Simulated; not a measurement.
# AlP: biaxial against axial strain

This session takes AlP and sets out to strain the cell in the xy plane and along z independently.

Program: an electronic-structure code. Level of theory: DFT PBE, scalar-relativistic, plane waves, PAW. These are calculated values, not measurements.

## Step 1: The structure to begin with

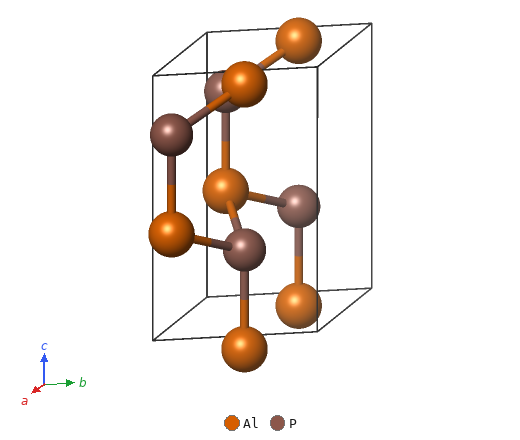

Start, viewed slightly off an axis; aluminium orange, phosphorus brown. 2×1×1 cells are drawn. Atoms on the faces are drawn again on the opposite ones.

As a file:

```
CELL_PARAMETERS angstrom
3.86348 0.00000 0.00000
-1.93174 3.34587 0.00000
0.00000 0.00000 6.34144
ATOMIC_POSITIONS crystal
Al 0.33333 0.66667 0.00007
Al 0.66667 0.33333 0.50007
P 0.33333 0.66667 0.37493
P 0.66667 0.33333 0.87493
```

Source of the structure: the Materials Project (structure only).

## Step 2: A first look at the start

Contents of input.yaml:

```yaml
crystal:
  lattice:
    - [3.8634827889, 0.0, 0.0]
    - [-1.9317413945, 3.3458742423, 0.0]
    - [0.0, 0.0, 6.34144315]
  atoms:
    - { symbol: Al, position: [0.33333333, 0.66666667, 6.9e-05] }
    - { symbol: Al, position: [0.66666667, 0.33333333, 0.500069] }
    - { symbol: P, position: [0.33333333, 0.66666667, 0.374931] }
    - { symbol: P, position: [0.66666667, 0.33333333, 0.874931] }
basis:
  ecutwfc: 420
kpoints:
  mp_grid: { grid: [6, 6, 4] }
hamiltonian:
  xc: pbe
scf:
  occupations: { method: gaussian, width: 0.1 }
output:
  forces: true
  stress: true
  eigenvalues: true
```

On the command line:

```sh
> dft run input.yaml --threads 1 --pin off --max-ram 1228MiB --backend cpu --events-out ev --progress --plain --runs-dir out
```

What it wrote (excerpt; [...] marks lines left out):

```text
Warning: RAYON_NUM_THREADS=1 ignored (pool sized by the plan → 1); use --threads N
[...]
Pseudopotentials: kind: paw
Pseudopotential: Al, paw, valence charge 3, recommended cutoff 420 eV (normal), Al.paw
Pseudopotential: P, paw, valence charge 5, recommended cutoff 420 eV (normal), P.paw
Functional definition: PBE
[...]
Crystal: 4 atoms, lattice volume = 81.974 Å³
Basis set: ecut = 420 eV, 1617 PW (Γ), exchange–correlation on 54×54×90 points (8 copies of the dense FFT grid, shifted against one another)
Bands: 12, of which v1, the nominal top of the filled ones, is band 8 counted from 1 (7 counted from 0)
Symmetry: 12 space group operations
Space group: P63mc (ITA 186), of the structure as read, at distance tolerance 4.3e-5 Å
[...]
SCF converged after 6 iterations
Free energy (F): -2588.856141 eV
[...]
E sigma→0 (E₀):  -2588.856141 eV
Fermi energy:    6.050347 eV
[...]
--- Forces (eV/Å), atoms counted from 1 ---
  atom   1  Al     0.00000000     0.00000000    -0.00055264
  atom   2  Al    -0.00000000    -0.00000000    -0.00055264
  atom   3  P      0.00000000     0.00000000     0.00054980
  atom   4  P     -0.00000000     0.00000000     0.00054980
[...]
--- Stress (GPa, compression-positive) ---
        1.668927      -0.000000       0.000000
       -0.000000       1.668927       0.000000
        0.000000       0.000000       1.595664
  P = ⅓ Tr σ = 1.6445 GPa (16.445 kbar)
--- Band table (eV; the first three rows and the last of 21) ---
  k-point 0: bands = ["-6.4926", "-4.8283", "-0.5266", "4.1536", "4.1536", "4.9665", "5.0795", "5.0795", "7.4902", "8.3480", "9.3205", "9.3205"]
[...]
```

It took 2.5 s on 1 thread of an Arm CPU, shared host; peak memory 0.31 GiB.

No relaxation comes first: the listed cell is the starting point.

## Step 3: The reference: the undisturbed cell on the scan's mesh

Contents of input.yaml:

```yaml
crystal:
  lattice:
    - [3.8634827889, 0.0, 0.0]
    - [-1.9317413945, 3.3458742423, 0.0]
    - [0.0, 0.0, 6.34144315]
  atoms:
    - { symbol: Al, position: [0.3333333333, 0.6666666667, 6.9e-05] }
    - { symbol: Al, position: [0.6666666667, 0.3333333333, 0.500069] }
    - { symbol: P, position: [0.3333333333, 0.6666666667, 0.374931] }
    - { symbol: P, position: [0.6666666667, 0.3333333333, 0.874931] }
basis:
  ecutwfc: 420
kpoints:
  mp_grid: { grid: [9, 9, 4] }
hamiltonian:
  xc: pbe
scf:
  occupations: { method: gaussian, width: 0.05 }
output:
  forces: true
  stress: true
  eigenvalues: true
```

On the command line:

```sh
> dft run input.yaml --threads 1 --pin off --max-ram 1228MiB --backend cpu --events-out ev --progress --plain --runs-dir out
```

What it wrote:

```text
Warning: RAYON_NUM_THREADS=1 ignored (pool sized by the plan → 1); use --threads N
Engine: dft, aarch64-unknown-linux-gnu
[... 4 set-up lines as earlier in the session ...]
  parameter kappa = 0.804
  parameter beta = 0.06672455060314922
  exchange = pbe_x(kappa = kappa, mu = beta*pi^2/3)
  correlation = pbe_c(beta = beta)
Crystal: 4 atoms, lattice volume = 81.974 Å³
Basis set: ecut = 420 eV, 1617 PW (Γ), exchange–correlation on 54×54×90 points (8 copies of the dense FFT grid, shifted against one another)
Bands: 12, of which v1, the nominal top of the filled ones, is band 8 counted from 1 (7 counted from 0)
[... 2 set-up lines as earlier in the session ...]
k-points: 36 of 324 (time reversal used)
Non-local potential: Al, projectors of the file, l = 0: 2, l = 1: 2, l = 2: 1
Non-local potential: P, projectors of the file, l = 0: 2, l = 1: 2, l = 2: 2
PAW form: soft (Blöchl's): semilocal exchange-correlation on the pseudo side does not see the compensation charge
PAW one-centre angular grid: Al, 110 points (default); XC on 64 Gauss nodes
PAW one-centre angular grid: P, 110 points (default); XC on 64 Gauss nodes
Initial density: superposition of atomic densities (neutral atoms: chi_scale 0, normalization atom), corrected by the library's trained network
Initial wavefunctions: pseudopotential atomic-orbital guess
Functional: x = pbe(κ = 0.804, μ = 0.2195149727645171), c = pbe(β = 0.06672455060314922)
SCF iter   1: F=—  HF=-2588.865183 eV  |F-HF|=—  |Δ(HF+E_count)|=         —  Δρ=1.16e-3  dr2=1.74e-3  ethr=1.77e-3  ⟨swp⟩=7.2  Hψ=3469  notcnv=0
preconditioner: auto → none  [insulator: Δε(μ)=1.971 eV  Ē_g=8.457 eV  σ=0.050 eV  W_gap=1.00  n_scr=10 (ndim 8)  ℏωp=16.4 eV  f_vac=0.000  D(μ)=0.00/eV (n_scr^D=0)  ε∞_Penn≈4.8]
SCF iter   2: F=—  HF=-2588.864818 eV  |F-HF|=—  |Δ(HF+E_count)|=   3.66e-4  Δρ=3.63e-4  dr2=6.62e-5  ethr=1.09e-5  ⟨swp⟩=2.7  Hψ=1086  notcnv=0
SCF iter   3: F=—  HF=-2588.864861 eV  |F-HF|=—  |Δ(HF+E_count)|=   4.32e-5  Δρ=1.68e-4  dr2=1.43e-5  ethr=4.14e-7  ⟨swp⟩=2.6  Hψ=723  notcnv=0
SCF iter   4: F=—  HF=-2588.864893 eV  |F-HF|=—  |Δ(HF+E_count)|=   3.23e-5  Δρ=1.29e-5  dr2=1.05e-7  ethr=8.95e-8  ⟨swp⟩=2.0  Hψ=700  notcnv=0
iter 5 did not close the SCF: its close was put off for the readings that it lacked (scf_convergence_deferred on its scf_iter line)
SCF iter   5: F=-2588.864893 eV  HF=-2588.864893 eV  |F-HF|=1.04e-8  |Δ(HF+E_count)|=   1.45e-7  Δρ=3.44e-6  dr2=6.31e-9  ethr=6.58e-10  ⟨swp⟩=2.1  Hψ=740  notcnv=0
SCF iter   6: F=-2588.864893 eV  HF=-2588.864893 eV  |F-HF|=2.14e-10  |Δ(HF+E_count)|=   1.23e-8  Δρ=4.03e-7  dr2=8.81e-11  ethr=3.95e-11  ⟨swp⟩=3.8  Hψ=2212  notcnv=0
SCF 1 converged in 6 iterations: F = -2588.864893 eV  dr2 = 8.81e-11
SCF converged after 6 iterations
Free energy (F): -2588.864893 eV
Harris-Foulkes:  -2588.864893 eV  (|F-HF|=2.14e-10)
Internal energy: -2588.864893 eV  (E = F + TS)
E sigma→0 (E₀):  -2588.864893 eV
Fermi energy:    6.068363 eV
--- Per-component energies (eV) ---
  E_band       = 8.844904
  E_kinetic    = 187.468395
  E_local      = -166.685609  (includes V_loc(G=0)·N_el)
  E_nonlocal   = 89.184006
  E_hartree    = 50.832484
  E_xc         = -203.046073
  E_vxc        = -180.081484  (∫ρ·V_xc dr)
  E_paw        = -2073.796708  (= ΣΔE_a)
  E_vpaw       = -22.705377  (= ΣTr[D̂ρ^β])
  E_aug_tail   = 0.000002  (compensation charges beyond the density's cutoff)
  E_ewald      = -472.821392
  E_smearing   = -0.000000  (= −TS)
  E_closure    = 0.000000  (closes the sum)
  Σ components = -2588.864893   (vs F -2588.864893, Δ=0.00e0)
--- Forces (eV/Å), atoms counted from 1 ---
  atom   1  Al     0.00000000     0.00000000     0.00122603
  atom   2  Al    -0.00000000    -0.00000000     0.00122603
  atom   3  P      0.00000000     0.00000000    -0.00123004
  atom   4  P      0.00000000    -0.00000000    -0.00123004
  max |Σ_I F_I| component: 8.01e-6 eV/Å
--- Stress (GPa, compression-positive) ---
        1.616918      -0.000000      -0.000000
       -0.000000       1.616918       0.000000
        0.000000       0.000000       1.633303
  P = ⅓ Tr σ = 1.6224 GPa (16.224 kbar)
--- Band table (eV; the first three rows and the last of 36) ---
  k-point 0: bands = ["-6.4950", "-4.8312", "-0.5282", "4.1512", "4.1512", "4.9638", "5.0767", "5.0767", "7.4889", "8.3456", "9.3196", "9.3196"]
  k-point 1: bands = ["-6.3237", "-5.1961", "0.1752", "3.7379", "4.2658", "4.2658", "4.9154", "4.9154", "7.7044", "8.9951", "9.4274", "9.4274"]
  k-point 2: bands = ["-5.8420", "-5.8420", "1.8008", "1.8008", "4.5678", "4.5678", "4.5678", "4.5678", "8.3095", "8.3095", "9.8302", "9.8302"]
  k-point 35: bands = ["-4.3067", "-4.3067", "-0.1686", "-0.1686", "1.6412", "1.6412", "3.8473", "3.8473", "8.1799", "8.1799", "9.8001", "9.8001"]
```

It took 4.4 s on 1 thread of an Arm CPU, shared host; peak memory 0.33 GiB.

The reference gives a free energy of -2588.8649 eV, pressure 1.62 GPa, largest force 0.001 eV/Å and gap on the mesh 1.98 eV.

## Step 4: Setting up biaxial against axial strain

The cell is strained by p along both x and y and by q along z, with fractional coordinates fixed.

## Step 5: p = -0.050, q = -0.050

input.yaml: that of step 3 with these lines changed.

```diff
@@ -2,5 +2,5 @@
   lattice:
-    - [3.8634827889, 0.0, 0.0]
-    - [-1.9317413945, 3.3458742423, 0.0]
-    - [0.0, 0.0, 6.34144315]
+    - [3.6703086495, 0.0, 0.0]
+    - [-1.8351543248, 3.1785805302, 0.0]
+    - [0.0, 0.0, 6.0243709925]
   atoms:
```

On the command line:

```sh
> dft run input.yaml --threads 1 --pin off --max-ram 1228MiB --backend cpu --events-out ev --progress --plain --runs-dir out
```

What it wrote (excerpt; [...] marks lines left out):

```text
Warning: RAYON_NUM_THREADS=1 ignored (pool sized by the plan → 1); use --threads N
[...]
[... 4 set-up lines as earlier in the session ...]
[...]
Crystal: 4 atoms, lattice volume = 70.283 Å³
[...]
  atom   3  P     -0.00000000    -0.00000000    -0.03175286
  atom   4  P      0.00000000     0.00000000    -0.03175286
[...]
--- Stress (GPa, compression-positive) ---
       20.285296       0.000000       0.000000
        0.000000      20.285296       0.000000
        0.000000       0.000000      20.377980
  P = ⅓ Tr σ = 20.3162 GPa (203.162 kbar)
--- Band table (eV; the first three rows and the last of 36) ---
  k-point 0: bands = ["-5.8633", "-3.7940", "0.3076", "5.6229", "5.6229", "6.5500", "6.6857", "6.6857", "9.5875", "11.0530", "11.0530", "11.1420"]
[...]
```

Wall time 3.9 s (1 thread of an Arm CPU, shared host); peak memory 0.32 GiB.

## Step 6: Point p = -0.050, q = 0.000

input.yaml: that of step 5 with these lines changed.

```diff
@@ -4,3 +4,3 @@
     - [-1.8351543248, 3.1785805302, 0.0]
-    - [0.0, 0.0, 6.0243709925]
+    - [0.0, 0.0, 6.34144315]
   atoms:
```

On the command line:

```sh
> dft run input.yaml --threads 1 --pin off --max-ram 1228MiB --backend cpu --events-out ev --progress --plain --runs-dir out
```

What it wrote (excerpt; [...] marks lines left out):

```text
[...]
SCF converged after 6 iterations
Free energy (F): -2588.431609 eV
[...]
E sigma→0 (E₀):  -2588.431609 eV
Fermi energy:    7.120486 eV
[...]
--- Forces (eV/Å), atoms counted from 1 ---
  atom   1  Al    -0.00000000    -0.00000000     0.70238769
  atom   2  Al     0.00000000     0.00000000     0.70238769
  atom   3  P      0.00000000    -0.00000000    -0.70238597
  atom   4  P     -0.00000000     0.00000000    -0.70238597
[...]
--- Stress (GPa, compression-positive) ---
       17.160220      -0.000000      -0.000000
       -0.000000      17.160220       0.000000
        0.000000      -0.000000       5.398756
  P = ⅓ Tr σ = 13.2397 GPa (132.397 kbar)
--- Band table (eV; the first three rows and the last of 36) ---
  k-point 0: bands = ["-6.0867", "-4.4015", "0.0011", "5.3588", "5.3588", "5.8059", "6.1968", "6.1968", "9.3790", "9.5224", "10.7054", "10.7054"]
[...]
```

It took 4 s on 1 thread of an Arm CPU, shared host; peak memory 0.32 GiB.

## Step 7: At p = -0.050, q = 0.050

input.yaml: that of step 6 with these lines changed.

```diff
@@ -4,3 +4,3 @@
     - [-1.8351543248, 3.1785805302, 0.0]
-    - [0.0, 0.0, 6.34144315]
+    - [0.0, 0.0, 6.6585153075]
   atoms:
```

On the command line:

```sh
> dft run input.yaml --threads 1 --pin off --max-ram 1228MiB --backend cpu --events-out ev --progress --plain --runs-dir out
```

What it wrote (excerpt; [...] marks lines left out):

```text
Warning: RAYON_NUM_THREADS=1 ignored (pool sized by the plan → 1); use --threads N
[...]
[... 4 set-up lines as earlier in the session ...]
[...]
Crystal: 4 atoms, lattice volume = 77.681 Å³
[...]
  atom   3  P      0.00000000    -0.00000000    -0.93467286
  atom   4  P     -0.00000000     0.00000000    -0.93467286
[...]
--- Stress (GPa, compression-positive) ---
       14.444882      -0.000000       0.000000
       -0.000000      14.444882       0.000000
        0.000000       0.000000      -4.325168
  P = ⅓ Tr σ = 8.1882 GPa (81.882 kbar)
--- Band table (eV; the first three rows and the last of 36) ---
  k-point 0: bands = ["-6.3024", "-4.9350", "-0.2605", "5.1070", "5.1070", "5.1142", "5.7650", "5.7650", "8.1067", "9.1745", "10.3946", "10.3946"]
[...]
```

Run time: 4.2 s. Hardware: 1 thread of an Arm CPU, shared host; peak memory 0.32 GiB.

## Step 8: p = 0.000, q = -0.050

input.yaml: that of step 7 with these lines changed.

```diff
@@ -2,5 +2,5 @@
   lattice:
-    - [3.6703086495, 0.0, 0.0]
-    - [-1.8351543248, 3.1785805302, 0.0]
-    - [0.0, 0.0, 6.6585153075]
+    - [3.8634827889, 0.0, 0.0]
+    - [-1.9317413945, 3.3458742423, 0.0]
+    - [0.0, 0.0, 6.0243709925]
   atoms:
```

On the command line:

```sh
> dft run input.yaml --threads 1 --pin off --max-ram 1228MiB --backend cpu --events-out ev --progress --plain --runs-dir out
```

What it wrote (excerpt; [...] marks lines left out):

```text
Warning: RAYON_NUM_THREADS=1 ignored (pool sized by the plan → 1); use --threads N
[...]
[... 4 set-up lines as earlier in the session ...]
[...]
Crystal: 4 atoms, lattice volume = 77.875 Å³
[...]
  atom   3  P      0.00000000    -0.00000000     0.71829787
  atom   4  P     -0.00000000     0.00000000     0.71829787
[...]
--- Stress (GPa, compression-positive) ---
        3.175530       0.000000       0.000000
        0.000000       3.175530      -0.000000
        0.000000      -0.000000      14.904089
  P = ⅓ Tr σ = 7.0850 GPa (70.850 kbar)
--- Band table (eV; the first three rows and the last of 36) ---
  k-point 0: bands = ["-6.3021", "-4.2705", "-0.2429", "4.3837", "4.3837", "5.5447", "5.5447", "5.5854", "7.6765", "9.3633", "9.6497", "9.6497"]
[...]
```

It took 4.3 s on 1 thread of an Arm CPU, shared host; peak memory 0.33 GiB.

## Step 9: At p = 0.000, q = 0.050

input.yaml: that of step 8 with these lines changed.

```diff
@@ -4,3 +4,3 @@
     - [-1.9317413945, 3.3458742423, 0.0]
-    - [0.0, 0.0, 6.0243709925]
+    - [0.0, 0.0, 6.6585153075]
   atoms:
```

On the command line:

```sh
> dft run input.yaml --threads 1 --pin off --max-ram 1228MiB --backend cpu --events-out ev --progress --plain --runs-dir out
```

What it wrote (excerpt; [...] marks lines left out):

```text
[...]
SCF converged after 6 iterations
Free energy (F): -2588.789222 eV
[...]
E sigma→0 (E₀):  -2588.789222 eV
Fermi energy:    5.710585 eV
[...]
--- Forces (eV/Å), atoms counted from 1 ---
  atom   1  Al     0.00000000    -0.00000000     0.28894316
  atom   2  Al    -0.00000000     0.00000000     0.28894316
  atom   3  P      0.00000000    -0.00000000    -0.28894322
  atom   4  P     -0.00000000     0.00000000    -0.28894322
[...]
--- Stress (GPa, compression-positive) ---
        0.331882       0.000000      -0.000000
        0.000000       0.331882      -0.000000
       -0.000000      -0.000000      -6.902396
  P = ⅓ Tr σ = -2.0795 GPa (-20.795 kbar)
--- Band table (eV; the first three rows and the last of 36) ---
  k-point 0: bands = ["-6.6834", "-5.3275", "-0.7675", "3.9268", "3.9268", "4.3780", "4.6608", "4.6608", "7.1877", "7.3027", "9.0259", "9.0259"]
[...]
```

Run time: 4.5 s. Hardware: 1 thread of an Arm CPU, shared host; peak memory 0.33 GiB.

[end of part 1 of 3]

Hardware for the timed runs behind this: one thread (processor not recorded). The program was a development build.
